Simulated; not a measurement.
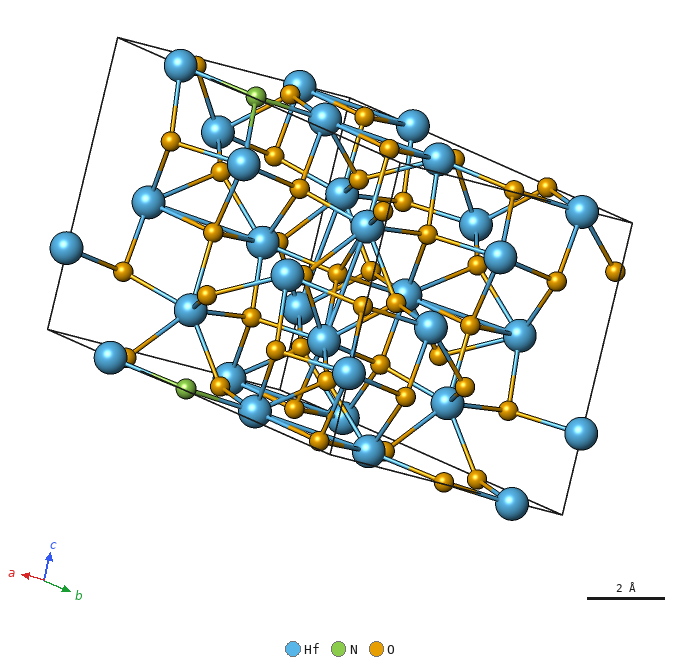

*The structure as given in the input (ball-and-stick view of the cell of the calculation, seen at an oblique angle). An atom can appear more than once, as a periodic image.*

## Hf$_{16}$NO$_{31}$ (charge −1): single-point calculation (part 1 of 2)

- system: Hf$_{16}$NO$_{31}$ (defect cell, 48 atoms in the cell, total charge −1)
- method: DFT PBE, scalar-relativistic, plane waves, PAW, spin-polarised

The structure derives from a Materials Project entry.

## What the program printed
```
Engine: dft, x86_64-unknown-linux-gnu
Pseudopotentials: kind: paw
Pseudopotential: Hf, paw, valence charge 26, recommended cutoff 420 eV (normal), Hf.paw
Pseudopotential: N, paw, valence charge 5, recommended cutoff 420 eV (normal), N.paw
Pseudopotential: O, paw, valence charge 6, recommended cutoff 420 eV (normal), O.paw
Functional definition: PBE
  parameter kappa = 0.804
  parameter beta = 0.06672455060314922
  exchange = pbe_x(kappa = kappa, mu = beta*pi^2/3)
  correlation = pbe_c(beta = beta)
Crystal: 48 atoms, lattice volume = 513.331 Å³
Basis set: ecut = 420 eV, 10089 PW (Γ), exchange–correlation on 120×120×120 points (8 copies of the dense FFT grid, shifted against one another)
Bands: 366, of which v1, the nominal top of the filled ones, is band 304 counted from 1 (303 counted from 0)
Symmetry: 1 space group operations
Space group: P1 (ITA 1), of the structure as read, at distance tolerance 8.0e-5 Å
Magnetic group: BNS 1.1 (UNI 1), of the structure as read, at distance tolerance 8.0e-5 Å
k-points: 8
Non-local potential: Hf, projectors of the file, l = 0: 3, l = 1: 2, l = 2: 2, l = 3: 3
Non-local potential: N, projectors of the file, l = 0: 2, l = 1: 2, l = 2: 1
Non-local potential: O, projectors of the file, l = 0: 2, l = 1: 2, l = 2: 1
PAW form: soft (Blöchl's): semilocal exchange-correlation on the pseudo side does not see the compensation charge
PAW one-centre angular grid: Hf, 590 points (default); XC on 64 Gauss nodes
PAW one-centre angular grid: N, 110 points (default); XC on 64 Gauss nodes
PAW one-centre angular grid: O, 110 points (default); XC on 64 Gauss nodes
Initial density: superposition of atomic densities (chi_scale 0.1, normalization cell, long waves kept (reshape's long-wave potential 0.16 eV rms))
Starting moments: Σ|m| = 1.46 μB on 7 of 48 sites
Initial wavefunctions: pseudopotential atomic-orbital guess
Functional: x = pbe(κ = 0.804, μ = 0.2195149727645171), c = pbe(β = 0.06672455060314922)
SCF iter   1: F=—  HF=-269576.789905 eV  |F-HF|=—  |Δ(HF+E_count)|=         —  Δρ=4.50e-2 (↑4.18e-2 ↓4.50e-2)  dr2=3.66e1  dr2_m=1.76e-1  M=0.000 μB ∫|m|=0.161 μB  β_m=0.30  ethr=3.10e-3  ⟨swp⟩=5.0  Hψ=17088  notcnv=0  defer=332
Mixer restart at iter 1: flushing history
preconditioner: auto → Resta (q_TF=auto, 2.806 Å⁻¹)  ε∞=5.4  [insulator: Δε(μ)=1.509 eV  Ē_g=18.854 eV  σ=0.050 eV  W_gap=1.00  n_scr=192 (ndim 8)  ℏωp=39.3 eV  f_vac=0.000  D(μ)=0.00/eV (n_scr^D=0)  ε∞_Penn≈5.4]
spin=Collinear: Resta preconditioning applied to the charge; magnetization (m = ρ↑ − ρ↓) channel mixes plain (no charge-response kernel on spin).
SCF iter   2: F=—  HF=-269575.664080 eV  |F-HF|=—  |Δ(HF+E_count)|=    1.13e0  Δρ=2.98e-2 (↑2.72e-2 ↓2.98e-2)  dr2=1.75e1  dr2_m=8.40e-2  M=0.000 μB ∫|m|=0.144 μB  β_m=0.54  ethr=3.10e-3  ⟨swp⟩=2.2  Hψ=10405  notcnv=0  defer=878
SCF iter   3: F=—  HF=-269578.422004 eV  |F-HF|=—  |Δ(HF+E_count)|=    2.76e0  Δρ=1.08e-2 (↑1.07e-2 ↓1.08e-2)  dr2=2.72e0  dr2_m=5.44e-3  M=0.000 μB ∫|m|=0.059 μB  β_m=0.57  ethr=2.88e-3  ⟨swp⟩=2.0  Hψ=10192  notcnv=0  defer=880
SCF iter   4: F=—  HF=-269578.200671 eV  |F-HF|=—  |Δ(HF+E_count)|=   2.21e-1  Δρ=4.95e-3 (↑4.95e-3 ↓4.78e-3)  dr2=3.63e-1  dr2_m=1.35e-4  M=0.000 μB ∫|m|=0.015 μB  β_m=0.69  ethr=4.47e-4  ⟨swp⟩=2.2  Hψ=11722  notcnv=0  defer=876
SCF iter   5: F=—  HF=-269578.420634 eV  |F-HF|=—  |Δ(HF+E_count)|=   2.20e-1  Δρ=1.44e-3 (↑1.44e-3 ↓1.43e-3)  dr2=6.14e-2  dr2_m=1.05e-5  M=0.000 μB ∫|m|=0.005 μB  β_m=0.71  ethr=5.97e-5  ⟨swp⟩=2.0  Hψ=10206  notcnv=0  defer=876
SCF iter   6: F=—  HF=-269578.416583 eV  |F-HF|=—  |Δ(HF+E_count)|=   4.05e-3  Δρ=5.67e-4 (↑5.65e-4 ↓5.67e-4)  dr2=5.96e-3  dr2_m=1.40e-6  M=0.000 μB ∫|m|=0.001 μB  β_m=0.72  ethr=1.01e-5  ⟨swp⟩=2.0  Hψ=10720  notcnv=0  defer=876
SCF iter   7: F=—  HF=-269578.418775 eV  |F-HF|=—  |Δ(HF+E_count)|=   2.19e-3  Δρ=2.93e-4 (↑2.89e-4 ↓2.93e-4)  dr2=1.81e-3  dr2_m=4.89e-7  M=0.000 μB ∫|m|=0.001 μB  β_m=0.79  ethr=9.80e-7  ⟨swp⟩=2.0  Hψ=10720  notcnv=0  defer=876
SCF iter   8: F=—  HF=-269578.420023 eV  |F-HF|=—  |Δ(HF+E_count)|=   1.25e-3  Δρ=1.40e-4 (↑1.40e-4 ↓1.39e-4)  dr2=3.85e-4  dr2_m=7.70e-8  M=0.000 μB ∫|m|=0.000 μB  β_m=0.81  ethr=2.98e-7  ⟨swp⟩=2.0  Hψ=10528  notcnv=0  defer=876
SCF iter   9: F=—  HF=-269578.420074 eV  |F-HF|=—  |Δ(HF+E_count)|=   5.07e-5  Δρ=5.31e-5 (↑5.31e-5 ↓5.24e-5)  dr2=5.07e-5  dr2_m=1.49e-8  M=0.000 μB ∫|m|=0.000 μB  β_m=0.73  ethr=6.34e-8  ⟨swp⟩=2.0  Hψ=10720  notcnv=0  defer=876
SCF iter  10: F=—  HF=-269578.420020 eV  |F-HF|=—  |Δ(HF+E_count)|=   5.37e-5  Δρ=2.13e-5 (↑2.13e-5 ↓2.10e-5)  dr2=9.88e-6  dr2_m=2.76e-9  M=0.000 μB ∫|m|=0.000 μB  β_m=0.76  ethr=8.33e-9  ⟨swp⟩=2.0  Hψ=10720  notcnv=0  defer=876
SCF iter  11: F=—  HF=-269578.420023 eV  |F-HF|=—  |Δ(HF+E_count)|=   3.27e-6  Δρ=1.51e-5 (↑1.51e-5 ↓1.51e-5)  dr2=4.17e-6  dr2_m=1.36e-10  M=0.000 μB ∫|m|=0.000 μB  β_m=0.74  ethr=1.63e-9  ⟨swp⟩=2.0  Hψ=10640  notcnv=0  defer=876
SCF iter  12: F=—  HF=-269578.420025 eV  |F-HF|=—  |Δ(HF+E_count)|=   1.20e-6  Δρ=7.12e-6 (↑7.12e-6 ↓7.03e-6)  dr2=9.40e-7  dr2_m=8.71e-11  M=0.000 μB ∫|m|=0.000 μB  β_m=0.68  ethr=6.86e-10  ⟨swp⟩=2.0  Hψ=9696  notcnv=0  defer=876
SCF iter  13: F=-269578.420025 eV  HF=-269578.420025 eV  |F-HF|=8.79e-9  |Δ(HF+E_count)|=   8.77e-8  Δρ=1.85e-6 (↑1.85e-6 ↓1.83e-6)  dr2=7.56e-8  dr2_m=6.36e-12  M=0.000 μB ∫|m|=0.000 μB  ethr=1.64e-11  ⟨swp⟩=9.9  Hψ=29752  notcnv=0
SCF 1 converged in 13 iterations: F = -269578.420025 eV  dr2 = 7.56e-8
  greatest PAW one-centre occupation: 0.999 electrons in one spin orbital (limit 2), on the Hf atom at site 15 (counted from 0), in its partial waves of l = 0
```

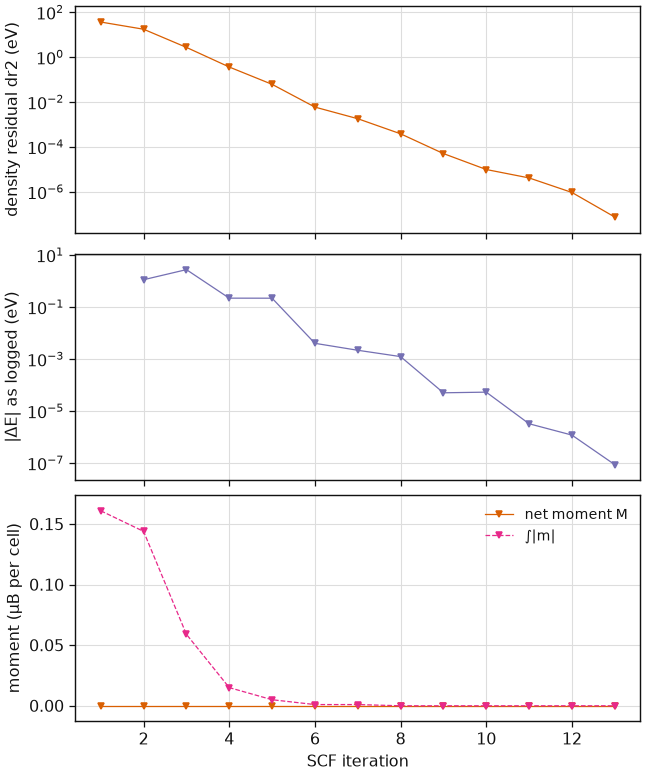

*Convergence of the self-consistent field: density residual dr2, size of the energy change and magnetic moment against the SCF iteration.*

The residual falls at every step. The net moment stays at 0.0 μB per cell, and ∫|m| falls to zero.

```
WARN: the starting moments were not kept: the SCF closed with an absolute magnetisation of 2.9e-6 μB, where they sum to 1.46 μB in size (7 sites). That is at most 0.1 of that sum. Measured as dr2_m measures the in/out step, that magnetisation stands 2.3e-13 eV from none, at or under the dr2_threshold of 1.0e-7 eV: it is no larger than a step whose dr2_m would equal this threshold. The system may hold no moment; this SCF shows only that its start led to no more than that. To try another start: raise the starting moments (crystal.atoms[].spin, magnetization.per_species, magnetization.initial_magnetization, or on a non-collinear deck that types none of these the spinor_matrix: blocks that start its atoms; where the total moment is fixed, keep their sum and leave initial_magnetization as it is; typed ones take the place of any that the run laid by itself, positive ones on a crystal's lanthanoids without a Hubbard term where scf.initial_density.shell_occupations: [] is typed) or, if the notice of its spin-set hold's release reads "site moments contracting" or "site moments show no strong build", lengthen the hold (scf.mixing.spin_hold: { on: { confirm: 4 } }). Each may lead to a state that holds a moment. A second SCF, from the converged charge density, with the starting moments and any scf.initial_density.shell_occupations laid on it anew, would have followed, and was not run: the deck does not ask for one (magnetization.retry_lost_moments is false, the default). To let it run, set magnetization.retry_lost_moments: true and run the deck again, where that key's refused combinations let it; where memory then withholds it, that run's warning says so.
SCF converged after 13 iterations
Magnetization: 0.0000 μB (304.0000 up, 304.0000 down)
Absolute magnetization: 0.0000 μB (∫|ρ↑−ρ↓|, with the PAW one-centre terms)
Spin contamination: 0.0000 ħ² per cell (⟨S²⟩ above its minimum at these occupations)
Per-site moments (μB) at R_I (Å): [(-1.3690525938928983e-8, 0.822818618260005), (-1.1373057325348962e-8, 0.8234189814905565), (-1.685194662397863e-8, 0.8292799090152417), (1.7319483470908172e-8, 0.8249171434156091), (-1.4146601912038593e-8, 0.8255855597329624), (-1.2297040661334975e-8, 0.8263242896116907), (-1.8151368993344386e-8, 0.8234521167500279), (1.4307598916073912e-8, 0.8316431838054904), (-1.7848183742406638e-8, 0.8291097889286011), (1.8055161003083293e-8, 0.8246605816365065), (-1.3815613760825684e-8, 0.8228341112026021), (-1.2709485271042532e-8, 0.8234394154533257), (1.2779830092364233e-8, 0.8316664264051288), (-1.865872734279828e-8, 0.8234965850458977), (-1.3038300999995805e-8, 0.8263093736943508), (-1.4903075486860356e-8, 0.8256290466573118), (-2.1754312251264398e-7, 0.8839590728996435), (-5.737681365648533e-9, 0.8836348189805642), (-7.950131598136315e-9, 0.8838304404616386), (-8.455356068048195e-9, 0.8858209886753721), (7.035503558258191e-9, 0.8856580934908472), (6.782658525678745e-9, 0.8856149935195978), (1.8858113937658273e-9, 0.8886050337965742), (2.942802778294524e-9, 0.8884720558431014), (-8.308623333455895e-9, 0.8791761677693971), (1.5766496087739786e-9, 0.8768629932069892), (-8.574506588331862e-9, 0.8791285407928466), (3.791702308805387e-9, 0.876766514162316), (-6.856148078908004e-9, 0.8756825326244992), (3.084722648547937e-9, 0.8772807369096718), (5.414777763738622e-9, 0.8771471652817102), (-7.679129583241842e-9, 0.8757772449693529), (-5.537100952508722e-9, 0.8263093736943508), (-3.755857811237705e-9, 0.8256290466573118), (2.3147012251827533e-8, 0.8316664264051288), (4.561494904311727e-8, 0.8234965850458977), (-1.0838509513693669e-10, 0.8291097889286011), (4.668213537197926e-8, 0.8246605816365065), (1.8506913379941304e-8, 0.8228341112026021), (1.716366649848928e-8, 0.8234394154533257), (1.861141519457123e-8, 0.8316431838054904), (4.2399256017319677e-8, 0.8234521167500279), (-7.0332807002326745e-9, 0.8263242896116907), (-9.325530014820125e-9, 0.8255855597329624), (1.9488624923978998e-8, 0.822818618260005), (1.6335129061077787e-8, 0.8234189814905565), (-5.122961630282192e-9, 0.8292799090152417), (4.488237335115492e-8, 0.8249171434156091)]
Free energy (F): -269578.420025 eV
Harris-Foulkes:  -269578.420025 eV  (|F-HF|=8.79e-9)
Internal energy: -269578.420025 eV  (E = F + TS)
E sigma→0 (E₀):  -269578.420025 eV
Fermi energy:    18.623059 eV
--- Per-component energies (eV) ---
  E_band       = 1041.630725
  E_kinetic    = 12370.012284
  E_local      = -91507.870557  (includes V_loc(G=0)·N_el)
  E_nonlocal   = -18346.964562
  E_hartree    = 42080.906884
  E_xc         = -7173.897607
  E_vxc        = -7290.109677  (∫ρ·V_xc dr)
  E_paw        = -115874.176015  (= ΣΔE_a)
  E_vpaw       = 21654.648872  (= ΣTr[D̂ρ^β])
  E_aug_tail   = 0.077430  (compensation charges beyond the density's cutoff)
  E_ewald      = -91126.507881
  E_smearing   = -0.000000  (= −TS)
  E_closure    = -0.000000  (closes the sum)
  E_deformation_potential = -25.197659  (in the stress; not in F)
  Σ components = -269578.420025   (vs F -269578.420025, Δ=0.00e0)
--- Forces (eV/Å), atoms counted from 1 ---
  atom   1  Hf    -0.19400418     0.16300487    -0.12870218
  atom   2  Hf     0.09857433    -0.19409050    -0.07927972
  atom   3  Hf    -0.05676767    -0.08800422     0.53641756
  atom   4  Hf     0.66795797     0.90803489    -2.04814312
  atom   5  Hf     0.49464327    -0.08939424     0.02619744
  atom   6  Hf     0.12251140    -0.52059180    -0.05633495
  atom   7  Hf    -0.06757810     0.06295697    -0.20285010
  atom   8  Hf    -1.46913569     1.74238431     0.93697397
  atom   9  Hf     0.05142322     0.08823627     0.52232108
  atom  10  Hf    -0.65886687    -0.91387041    -2.05001604
  atom  11  Hf     0.19586097    -0.16375471    -0.12904143
  atom  12  Hf    -0.09310012     0.19447206    -0.07567780
  atom  13  Hf     1.46561524    -1.74351318     0.92874816
  atom  14  Hf     0.06914734    -0.06518487    -0.20037681
  atom  15  Hf    -0.12603094     0.53356396    -0.06311108
  atom  16  Hf    -0.48333855     0.08179755     0.03224678
  atom  17  N      0.00345843     0.00341392     1.21225232
  atom  18  O     -0.00112673     0.00093456    -0.05013568
  atom  19  O      0.00050052    -0.00086234     0.00647516
  atom  20  O     -0.00104803     0.00082792    -0.01342912
  atom  21  O     -0.06847138     0.09365675     0.09750350
  atom  22  O      0.06820489    -0.09119085     0.09489424
  atom  23  O     -0.09570881    -0.11593480     0.00750148
  atom  24  O      0.09527978     0.11646815     0.00082037
  atom  25  O     -0.05677838     0.03398431     0.01087982
  atom  26  O     -0.09722773     0.72278113     0.18313863
  atom  27  O      0.05538021    -0.03438238     0.01214891
  atom  28  O      0.09560504    -0.71981942     0.18526250
  atom  29  O      0.03722886    -0.05407391     0.00552089
  atom  30  O      0.93184830    -0.10586905     0.25144299
  atom  31  O     -0.93387618     0.10574991     0.25637391
  atom  32  O     -0.03810937     0.05397302     0.00563520
  atom  33  O      0.09270523    -0.04633151    -0.00477716
  atom  34  O      0.05274223    -0.09418190    -0.04721495
  atom  35  O     -0.01719445    -0.01211510    -0.35638015
  atom  36  O     -0.21825890     0.21339393     0.51939714
  atom  37  O      0.29073776     0.36315085    -0.58898486
  atom  38  O      0.06296398     0.14666404     0.60621312
  atom  39  O      0.04211954    -0.25430408    -0.11976828
  atom  40  O     -0.20397320     0.03655294    -0.10986434
  atom  41  O      0.02041805     0.01305199    -0.35277758
  atom  42  O      0.21671982    -0.21352660     0.51969067
  atom  43  O     -0.09280959     0.04458958    -0.00307458
  atom  44  O     -0.05835199     0.09166872    -0.04734505
  atom  45  O     -0.04324910     0.25568140    -0.12016908
  atom  46  O      0.20295823    -0.03442497    -0.11060324
  atom  47  O     -0.29342543    -0.36869585    -0.59743372
  atom  48  O     -0.06617024    -0.14687465     0.59745258
  max |Σ_I F_I| component: 1.74e-5 eV/Å
--- Band table (eV; the first three rows and the last of 16) ---
  k-point 0 ↑: bands = ["-44.7452", "-44.7343", "-44.7257", "-44.7148", "-44.7107", "-44.7096", "-44.6916", "-44.6884", "-44.6839", "-44.6781", ... 156 levels left out ..., "5.4931", "5.4940", "5.4976", "5.4983", "5.5027", "5.5045", "5.5136", "5.5173", "5.5201", "5.5206", "5.5252", "5.5258", "5.5272", "5.5569", "5.8573", "5.8607", "5.8628", "5.8640", "5.8868", "5.8960", "5.8994", "5.9037", "5.9214", "5.9228", "5.9527", "5.9617", "5.9642", "6.0048", "6.0114",
      "6.0128", "6.0182", "6.0208", "6.0615", "6.0633", "6.0647", "6.0735", "6.0947", "6.1008", "6.1159", "6.1162", "6.1244", "6.3309", "10.3033", "10.3805", "10.4158", "10.4252", "10.4311", "10.5839", "10.7851", "11.0667", "11.0692", "11.1723", "11.1848", "11.2500", "11.2667", "11.2907", "11.3008", "11.3076", "11.3594", "11.3898", "11.4074", "11.5101", "11.5240", "11.8089", "11.8659", "11.9151", "11.9416", "11.9668", "11.9714",
      "12.0037", "12.0280", "12.1089", "12.1138", "12.1450", "12.2573", "12.3771", "12.5531", "12.5710", "12.6309", "12.7162", "12.9453", "12.9639", "13.0187", "13.0215", "13.0957", "13.1128", "13.1870", "13.2687", "13.3374", "13.3519", "13.3927", "13.3941", "13.4379", "13.4646", "13.4674", "13.4802", "13.5585", "13.7241", "13.7724", "13.8434", "13.9006", "13.9182", "13.9197", "13.9322", "14.0282", "14.0737", "14.1130", "14.1814", "14.2337",
      "14.2391", "14.2528", "14.2821", "14.3571", "14.4526", "14.4752", "14.5087", "14.5272", "14.5482", "14.5993", "14.7038", "14.7498", "14.8566", "14.9883", "15.0071", "15.0374", "15.0957", "15.3871", "15.4129", "15.4554", "15.5070", "15.5287", "15.5707", "15.6234", "15.6605", "15.7387", "16.5056", "16.9089", "17.4656", "19.9349", "20.4828", "20.5701", "20.5896", "20.6711", "20.6816", "20.8359", "20.8755", "20.8776", "20.9876", "20.9898",
      "21.0958", "21.0980", "21.3985", "21.4376", "21.5413", "21.5740", "21.5933", "21.6328", "21.6758", "21.6840", "21.7250", "21.8160", "21.8433", "21.8719", "21.8827", "21.9380", "21.9701", "22.1802", "22.2939", "22.3549", "22.5047", "22.5378", "22.6100", "22.6258", "22.7426", "22.7719", "22.8978", "22.9236", "23.0125", "23.1127", "23.2113", "23.2274", "23.2339", "23.2759", "23.2950", "23.3612", "23.5659", "23.5890", "23.6885", "23.7870",
      "23.8244", "24.0181", "24.0322", "24.0343", "24.0877", "24.1466", "24.2887", "24.2990", "24.3561", "24.3894", "24.5817"]
```

A run of the calculation behind this (48 atoms in its input) took 2.3 min (wall time) on 4 threads of Intel Xeon 6975P-C (Granite Rapids), with a peak memory of 4.8 GiB. Command: `dft run input.yaml --threads 4 --pin off --max-ram 10240MiB --backend cpu --events-out ev --progress --plain --runs-dir out`. The host was shared, so the time is rough. The program was a development build.
